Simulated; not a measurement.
Geometry relaxation of Ga24CuP24 (part 1 of 3)

Ga24CuP24 (defect cell, 49 atoms in the cell), computed with DFT PBE, scalar-relativistic, plane waves, PAW.

The structure derives from a Materials Project entry. The run did not end well. It belongs to a series of runs on one base structure; here: Cu interstitial, charge +0, atoms relaxed at the host's cell.

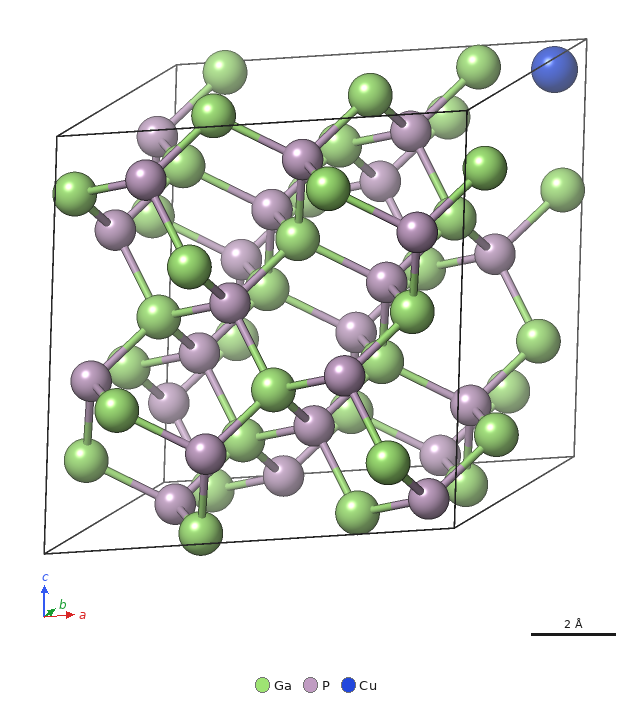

**Figure 1.** The structure as given in the input (ball-and-stick view of the cell of the calculation, seen slightly off an axis).

Input file:
```yaml
crystal:
  lattice:
    - [-7.7621949255, 0.0, -6.3938253833]
    - [3.8810974627, 6.7222579946, -6.3938253833]
    - [3.8810974627, -6.7222579946, -6.3938253833]
  atoms:
    - { symbol: Ga, position: [0.5000165535, 0.3333498868, 0.6666832202] }
    - { symbol: Ga, position: [0.1666832202, 1.65535e-05, 0.3333498868] }
    - { symbol: Ga, position: [0.3333498868, 0.1666832202, 1.65535e-05] }
    - { symbol: Ga, position: [0.8333498868, 0.1666832202, 0.5000165535] }
    - { symbol: Ga, position: [0.3333498868, 0.6666832202, 0.5000165535] }
    - { symbol: Ga, position: [1.65535e-05, 0.3333498868, 0.1666832202] }
    - { symbol: Ga, position: [0.6666832202, 1.65535e-05, 0.8333498868] }
    - { symbol: Ga, position: [0.5000165535, 0.8333498868, 0.1666832202] }
    - { symbol: Ga, position: [0.1666832202, 0.5000165535, 0.8333498868] }
    - { symbol: Ga, position: [1.65535e-05, 0.8333498868, 0.6666832202] }
    - { symbol: Ga, position: [0.6666832202, 0.5000165535, 0.3333498868] }
    - { symbol: Ga, position: [0.8333498868, 0.6666832202, 1.65535e-05] }
    - { symbol: Ga, position: [0.5000165535, 0.1666832202, 0.3333498868] }
    - { symbol: Ga, position: [0.1666832202, 0.8333498868, 1.65535e-05] }
    - { symbol: Ga, position: [0.3333498868, 1.65535e-05, 0.6666832202] }
    - { symbol: Ga, position: [0.8333498868, 1.65535e-05, 0.1666832202] }
    - { symbol: Ga, position: [0.3333498868, 0.5000165535, 0.1666832202] }
    - { symbol: Ga, position: [1.65535e-05, 0.1666832202, 0.8333498868] }
    - { symbol: Ga, position: [0.6666832202, 0.8333498868, 0.5000165535] }
    - { symbol: Ga, position: [0.5000165535, 0.6666832202, 0.8333498868] }
    - { symbol: Ga, position: [0.1666832202, 0.3333498868, 0.5000165535] }
    - { symbol: Ga, position: [1.65535e-05, 0.6666832202, 0.3333498868] }
    - { symbol: Ga, position: [0.6666832202, 0.3333498868, 1.65535e-05] }
    - { symbol: Ga, position: [0.8333498868, 0.5000165535, 0.6666832202] }
    - { symbol: P, position: [0.3753167798, 0.2086501132, 0.5419834465] }
    - { symbol: P, position: [0.0419834465, 0.8753167798, 0.2086501132] }
    - { symbol: P, position: [0.2086501132, 0.0419834465, 0.8753167798] }
    - { symbol: P, position: [0.7086501132, 0.0419834465, 0.3753167798] }
    - { symbol: P, position: [0.2086501132, 0.5419834465, 0.3753167798] }
    - { symbol: P, position: [0.8753167798, 0.2086501132, 0.0419834465] }
    - { symbol: P, position: [0.5419834465, 0.8753167798, 0.7086501132] }
    - { symbol: P, position: [0.3753167798, 0.7086501132, 0.0419834465] }
    - { symbol: P, position: [0.0419834465, 0.3753167798, 0.7086501132] }
    - { symbol: P, position: [0.8753167798, 0.7086501132, 0.5419834465] }
    - { symbol: P, position: [0.5419834465, 0.3753167798, 0.2086501132] }
    - { symbol: P, position: [0.7086501132, 0.5419834465, 0.8753167798] }
    - { symbol: P, position: [0.7086501132, 0.3753167798, 0.5419834465] }
    - { symbol: P, position: [0.3753167798, 0.0419834465, 0.2086501132] }
    - { symbol: P, position: [0.5419834465, 0.2086501132, 0.8753167798] }
    - { symbol: P, position: [0.0419834465, 0.2086501132, 0.3753167798] }
    - { symbol: P, position: [0.5419834465, 0.7086501132, 0.3753167798] }
    - { symbol: P, position: [0.2086501132, 0.3753167798, 0.0419834465] }
    - { symbol: P, position: [0.8753167798, 0.0419834465, 0.7086501132] }
    - { symbol: P, position: [0.7086501132, 0.8753167798, 0.0419834465] }
    - { symbol: P, position: [0.3753167798, 0.5419834465, 0.7086501132] }
    - { symbol: P, position: [0.2086501132, 0.8753167798, 0.5419834465] }
    - { symbol: P, position: [0.8753167798, 0.5419834465, 0.2086501132] }
    - { symbol: P, position: [0.0419834465, 0.7086501132, 0.8753167798] }
    - { symbol: Cu, position: [0.9404761905, 0.9404761905, 0.9404761905], spin: 2.0 }
  host:
    lattice:
      - [3.8810974627, 0.0, 0.0]
      - [-1.9405487314, 3.3611289973, 0.0]
      - [0.0, 0.0, 6.3938253833]
    atoms:
      - { symbol: Ga, position: [0.6666666667, 0.3333333333, 0.4999503395] }
      - { symbol: Ga, position: [0.3333333333, 0.6666666667, -4.96605e-05] }
      - { symbol: P, position: [0.6666666667, 0.3333333333, 0.8740496605] }
      - { symbol: P, position: [0.3333333333, 0.6666666667, 0.3740496605] }
basis:
  ecutwfc: 420
  xc_grid: 2
kpoints:
  mp_grid: { grid: [2, 2, 2], shift: [0.5, 0.5, 0.5] }
hamiltonian:
  xc: pbe
scf:
  occupations: { method: gaussian, width: 0.01 }
output:
  forces: true
  stress: false
  eigenvalues: true
  populations: true
  charged_corrections:
    defect_position: [0.94047619, 0.94047619, 0.94047619]
    epsilon: [[12.1747, 0.0, 0.0], [0.0, 12.1747, 0.0], [0.0, 0.0, 12.9626]]
  write_density: true
  write_potential: true
  elf: true
  volumetric_format: npy
magnetization:
  spin_polarized: true
relax:
  adjacent_minimum: "off"
  f_tol: 0.025
  max_steps: 45
```

Launched with:
```bash
dft run input.yaml --threads 4 --pin off --max-ram 6144MiB --backend cpu --events-out ev --progress --plain --runs-dir out
```

The program's output:
```
Engine: dft, aarch64-unknown-linux-gnu
Pseudopotentials: kind: paw
Pseudopotential: Ga, paw, valence charge 13, recommended cutoff 420 eV (normal), Ga.paw
Pseudopotential: P, paw, valence charge 5, recommended cutoff 420 eV (normal), P.paw
Pseudopotential: Cu, paw, valence charge 19, recommended cutoff 420 eV (normal), Cu.paw
Functional definition: PBE
  parameter kappa = 0.804
  parameter beta = 0.06672455060314922
  exchange = pbe_x(kappa = kappa, mu = beta*pi^2/3)
  correlation = pbe_c(beta = beta)
Crystal: 49 atoms, lattice volume = 1000.879 Å³
Basis set: ecut = 420 eV, 19509 PW (Γ), exchange–correlation on 144×144×144 points (8 copies of the dense FFT grid, shifted against one another)
Bands: 276, of which v1, the nominal top of the filled ones, is band 226 counted from 1 (225 counted from 0)
Symmetry: 3 space group operations
Space group: R3 (ITA 146), of the structure as read, at distance tolerance 1.0e-4 Å
Magnetic group: BNS 146.10 (UNI 1240), of the structure as read, at distance tolerance 1.0e-4 Å
k-points: 2 of 8 (time reversal used)
Non-local potential: Ga, projectors of the file, l = 0: 2, l = 1: 2, l = 2: 3, l = 3: 1
Non-local potential: P, projectors of the file, l = 0: 2, l = 1: 2, l = 2: 2
Non-local potential: Cu, projectors of the file, l = 0: 3, l = 1: 2, l = 2: 3, l = 3: 1
PAW form: soft (Blöchl's): semilocal exchange-correlation on the pseudo side does not see the compensation charge
PAW one-centre angular grid: Ga, 590 points (default); XC on 64 Gauss nodes
PAW one-centre angular grid: P, 110 points (default); XC on 64 Gauss nodes
PAW one-centre angular grid: Cu, 590 points (default); XC on 64 Gauss nodes
Initial density: superposition of atomic densities (chi_scale 0.1, normalization cell)
Starting moments: Σ|m| = 2 μB on 1 of 49 sites
Initial wavefunctions: pseudopotential atomic-orbital guess
Functional: x = pbe(κ = 0.804, μ = 0.2195149727645171), c = pbe(β = 0.06672455060314922)
SCF iter   1: F=—  HF=-115578.141107 eV  |F-HF|=—  |Δ(HF+E_count)|=         —  Δρ=4.67e-2 (↑4.67e-2 ↓2.21e-2)  dr2=3.95e1  dr2_m=3.45e0  M=0.500 μB ∫|m|=1.127 μB  β_m=0.30  ethr=3.10e-3  ⟨swp⟩=8.5  Hψ=4643  notcnv=0
preconditioner: auto → Resta (q_TF=auto, 2.389 Å⁻¹)  ε∞=4.6  [insulator: Δε(μ)=0.131 eV  Ē_g=13.100 eV  σ=0.010 eV  W_gap=0.67  n_scr=232 (ndim 8)  ℏωp=24.7 eV  f_vac=0.000  D(μ)=38.57/eV (n_scr^D=292)  ε∞_Penn≈4.6]
spin=Collinear: Resta preconditioning applied to the charge; magnetization (m = ρ↑ − ρ↓) channel mixes plain (no charge-response kernel on spin).
SCF iter   2: F=—  HF=-115574.566703 eV  |F-HF|=—  |Δ(HF+E_count)|=    3.57e0  Δρ=3.86e-2 (↑1.97e-2 ↓3.86e-2)  dr2=1.42e1  dr2_m=4.95e0  M=0.500 μB ∫|m|=0.525 μB  β_m=0.30  ethr=3.10e-3  ⟨swp⟩=3.2  Hψ=2394  notcnv=0  defer=176
SCF iter   3: F=—  HF=-115572.452925 eV  |F-HF|=—  |Δ(HF+E_count)|=    2.11e0  Δρ=2.18e-2 (↑2.18e-2 ↓1.73e-2)  dr2=5.68e0  dr2_m=2.18e0  M=0.500 μB ∫|m|=0.558 μB  β_m=0.30  ethr=3.10e-3  ⟨swp⟩=2.0  Hψ=2200  notcnv=0  defer=176
SCF iter   4: F=—  HF=-115571.639161 eV  |F-HF|=—  |Δ(HF+E_count)|=   8.14e-1  Δρ=1.56e-2 (↑1.56e-2 ↓8.61e-3)  dr2=8.21e-1  dr2_m=1.23e0  M=0.500 μB ∫|m|=0.544 μB  β_m=0.30  ethr=1.26e-3  ⟨swp⟩=3.0  Hψ=1632  notcnv=0  defer=176
SCF iter   5: F=—  HF=-115571.705578 eV  |F-HF|=—  |Δ(HF+E_count)|=   6.64e-2  Δρ=1.37e-2 (↑5.13e-3 ↓1.37e-2)  dr2=6.80e-1  dr2_m=7.85e-1  M=0.500 μB ∫|m|=0.524 μB  β_m=0.30  ethr=1.82e-4  ⟨swp⟩=3.0  Hψ=1932  notcnv=0  defer=176
SCF iter   6: F=—  HF=-115571.683434 eV  |F-HF|=—  |Δ(HF+E_count)|=   2.21e-2  Δρ=7.11e-3 (↑7.11e-3 ↓6.12e-3)  dr2=2.25e-2  dr2_m=3.97e-1  M=0.500 μB ∫|m|=0.527 μB  β_m=0.30  ethr=1.51e-4  ⟨swp⟩=2.2  Hψ=2201  notcnv=0  defer=176
SCF iter   7: F=—  HF=-115571.711160 eV  |F-HF|=—  |Δ(HF+E_count)|=   2.77e-2  Δρ=5.00e-3 (↑5.00e-3 ↓4.84e-3)  dr2=7.93e-3  dr2_m=2.20e-1  M=0.500 μB ∫|m|=0.525 μB  β_m=0.30  ethr=4.99e-6  ⟨swp⟩=3.0  Hψ=1927  notcnv=0  defer=176
SCF iter   8: F=—  HF=-115571.732023 eV  |F-HF|=—  |Δ(HF+E_count)|=   2.09e-2  Δρ=3.75e-3 (↑3.75e-3 ↓3.56e-3)  dr2=1.05e-3  dr2_m=1.22e-1  M=0.500 μB ∫|m|=0.524 μB  β_m=0.30  ethr=1.76e-6  ⟨swp⟩=2.8  Hψ=1860  notcnv=0  defer=176
Mixer restart at iter 8: flushing history
spin-set hold released at iteration 8 (site moments contracting): the magnetisation degrees of freedom join the quasi-Newton model from the next iteration; the mixer history was flushed
SCF iter   9: F=—  HF=-115571.738532 eV  |F-HF|=—  |Δ(HF+E_count)|=   6.51e-3  Δρ=2.79e-3 (↑2.79e-3 ↓2.67e-3)  dr2=5.33e-4  dr2_m=6.83e-2  M=0.500 μB ∫|m|=0.524 μB  β_m=0.65  ethr=2.34e-7  ⟨swp⟩=2.2  Hψ=1861  notcnv=0  defer=176
SCF iter  10: F=—  HF=-115571.748091 eV  |F-HF|=—  |Δ(HF+E_count)|=   9.56e-3  Δρ=1.26e-4 (↑1.26e-4 ↓1.15e-4)  dr2=3.32e-4  dr2_m=2.18e-5  M=0.500 μB ∫|m|=0.535 μB  β_m=0.55  ethr=1.18e-7  ⟨swp⟩=3.0  Hψ=2057  notcnv=0  defer=176
SCF iter  11: F=—  HF=-115571.747679 eV  |F-HF|=—  |Δ(HF+E_count)|=   4.12e-4  Δρ=5.09e-5 (↑4.57e-5 ↓5.09e-5)  dr2=4.84e-5  dr2_m=7.33e-6  M=0.500 μB ∫|m|=0.536 μB  β_m=0.70  ethr=7.35e-8  ⟨swp⟩=2.0  Hψ=1823  notcnv=0  defer=176
SCF iter  12: F=—  HF=-115571.747732 eV  |F-HF|=—  |Δ(HF+E_count)|=   5.32e-5  Δρ=6.16e-5 (↑6.16e-5 ↓4.77e-5)  dr2=8.02e-5  dr2_m=1.70e-6  M=0.500 μB ∫|m|=0.537 μB  β_m=0.61  ethr=3.46e-9  ⟨swp⟩=22.5  Hψ=12048  notcnv=0
SCF iter  13: F=—  HF=-115571.747725 eV  |F-HF|=—  |Δ(HF+E_count)|=   7.59e-6  Δρ=3.01e-5 (↑2.16e-5 ↓3.01e-5)  dr2=1.87e-5  dr2_m=8.39e-7  M=0.500 μB ∫|m|=0.537 μB  β_m=0.61  ethr=1.07e-8  ⟨swp⟩=2.0  Hψ=1831  notcnv=0
SCF iter  14: F=—  HF=-115571.747730 eV  |F-HF|=—  |Δ(HF+E_count)|=   5.24e-6  Δρ=1.18e-5 (↑8.08e-6 ↓1.18e-5)  dr2=3.11e-6  dr2_m=1.72e-7  M=0.500 μB ∫|m|=0.537 μB  β_m=0.81  ethr=3.46e-9  ⟨swp⟩=12.2  Hψ=9043  notcnv=0
SCF iter  15: F=-115571.747733 eV  HF=-115571.747733 eV  |F-HF|=2.42e-7  |Δ(HF+E_count)|=   2.76e-6  Δρ=2.04e-6 (↑1.70e-6 ↓2.04e-6)  dr2=1.65e-7  dr2_m=6.90e-9  M=0.500 μB ∫|m|=0.538 μB  ethr=6.89e-10  ⟨swp⟩=11.2  Hψ=8047  notcnv=0
SCF 1 converged in 15 iterations: F = -115571.747733 eV  dr2 = 1.65e-7
  greatest PAW one-centre occupation: 1.000 electrons in one spin orbital (limit 2), on the Cu atom at site 48 (counted from 0), in its partial waves of l = 0
relax step   1: F+E_penalty+E_count = -115571.74773283 eV  Δ(F+E_penalty+E_count) = +0.000e0 eV  max|allowed force component| = 5.503e-1 eV/Å  Δτ_max = 0.0000 Å  (15 SCF iters, dr2 threshold 1.56e-5 eV, accepted)
Initial density: handed on by an earlier stage of this run
Starting moments: Σ|m| = 2 μB on 1 of 49 sites; this step starts from the density that it was given
Initial wavefunctions: those handed on with the density
iter 1 solved again at ethr=2.96e-6 eV; its pass at ethr=3.10e-3 eV (dr2=1.34e-2 eV) is discarded
SCF iter   1: F=—  HF=-115571.796035 eV  |F-HF|=—  |Δ(HF+E_count)|=         —  Δρ=3.10e-3 (↑3.10e-3 ↓2.68e-3)  dr2=1.40e-2  dr2_m=6.94e-2  M=0.500 μB ∫|m|=0.538 μB  β_m=0.30  ethr=2.96e-6  ⟨swp⟩=3.0  Hψ=3985  notcnv=0  defer=176
preconditioner: auto → Resta (q_TF=auto, 2.389 Å⁻¹)  ε∞=4.3  [insulator: Δε(μ)=0.061 eV  Ē_g=13.623 eV  σ=0.010 eV  W_gap=0.67  n_scr=232 (ndim 8)  ℏωp=24.7 eV  f_vac=0.026  D(μ)=38.57/eV (n_scr^D=292)  ε∞_Penn≈4.3]
spin=Collinear: Resta preconditioning applied to the charge; magnetization (m = ρ↑ − ρ↓) channel mixes plain (no charge-response kernel on spin).
SCF iter   2: F=—  HF=-115571.811597 eV  |F-HF|=—  |Δ(HF+E_count)|=   1.56e-2  Δρ=2.18e-3 (↑2.18e-3 ↓1.87e-3)  dr2=7.15e-3  dr2_m=3.41e-2  M=0.500 μB ∫|m|=0.538 μB  β_m=0.65  ethr=2.96e-6  ⟨swp⟩=2.0  Hψ=1829  notcnv=0  defer=176
SCF iter   3: F=—  HF=-115571.830179 eV  |F-HF|=—  |Δ(HF+E_count)|=   1.86e-2  Δρ=7.46e-4 (↑7.46e-4 ↓7.46e-4)  dr2=1.51e-2  dr2_m=2.00e-5  M=0.500 μB ∫|m|=0.538 μB  β_m=0.44  ethr=1.59e-6  ⟨swp⟩=2.0  Hψ=1856  notcnv=0  defer=176
SCF iter   4: F=—  HF=-115571.827085 eV  |F-HF|=—  |Δ(HF+E_count)|=   3.09e-3  Δρ=6.72e-5 (↑6.72e-5 ↓6.42e-5)  dr2=1.55e-4  dr2_m=7.70e-6  M=0.500 μB ∫|m|=0.538 μB  β_m=0.72  ethr=1.59e-6  ⟨swp⟩=2.0  Hψ=1856  notcnv=0  defer=176
SCF iter   5: F=—  HF=-115571.827104 eV  |F-HF|=—  |Δ(HF+E_count)|=   1.81e-5  Δρ=2.80e-5 (↑2.80e-5 ↓2.73e-5)  dr2=2.97e-5  dr2_m=1.13e-6  M=0.500 μB ∫|m|=0.538 μB  β_m=0.86  ethr=3.43e-8  ⟨swp⟩=2.8  Hψ=1526  notcnv=0  defer=176
SCF iter   6: F=-115571.827111 eV  HF=-115571.827115 eV  |F-HF|=3.56e-6  |Δ(HF+E_count)|=   1.09e-5  Δρ=8.07e-6 (↑8.07e-6 ↓7.99e-6)  dr2=2.23e-6  dr2_m=6.31e-9  M=0.500 μB ∫|m|=0.538 μB  ethr=4.20e-9  ⟨swp⟩=22.0  Hψ=12355  notcnv=0
SCF 2 converged in 6 iterations: F = -115571.827111 eV  dr2 = 2.23e-6
relax step   2: F+E_penalty+E_count = -115571.82711096 eV  Δ(F+E_penalty+E_count) = -7.938e-2 eV  max|allowed force component| = 4.462e-1 eV/Å  Δτ_max = 0.0309 Å  (6 SCF iters, dr2 threshold 1.89e-5 eV, accepted)
```
